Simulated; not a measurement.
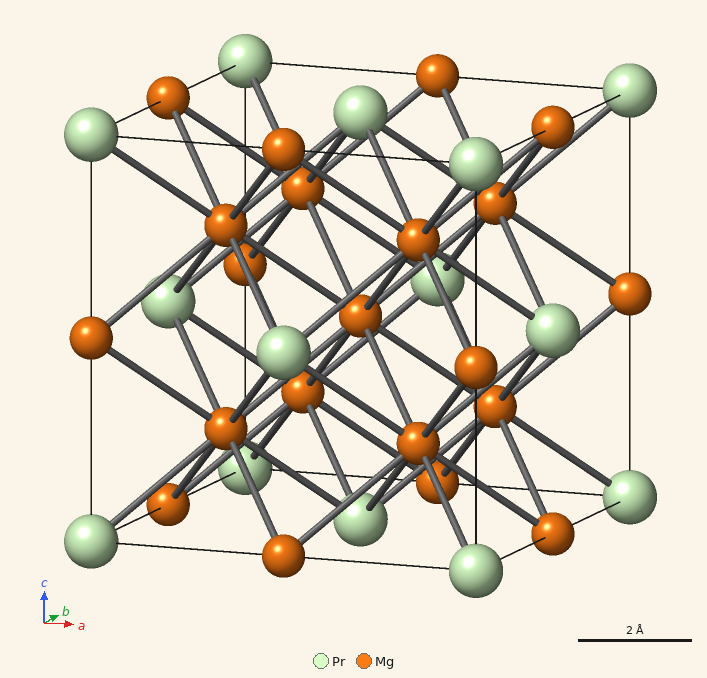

An orthographic ball-and-stick view of the structure, slightly off an axis. One conventional unit cell is framed, with atoms on its boundary repeated.

The solid is PrMg3. The lattice is face-centred cubic and the space group Fm-3m (No. 225). Prototype: D0₃ (BiF₃ or Fe₃Al type). In the cell are 4 Pr, 12 Mg, which makes 4 formula units. Each Pr is bonded to eight Mg in a cubic arrangement at about 3.2 Å. Mg takes two kinds of site: 4b with eight Mg in a cubic arrangement at about 3.2 Å; 8c with four Pr and four Mg in a cubic arrangement (about 3.2 Å to Pr, 3.2 Å to Mg). The bonds build a three-dimensional framework.

The structure was taken from a structure as deposited in the Crystallography Open Database. Earlier steps of the study may have refined or changed the cell and positions. A calculation with the program used it as input.

Cost: the run behind this (4 atoms in its input) took 2.2 min (wall time) on one thread (processor not recorded). The program was a development build.
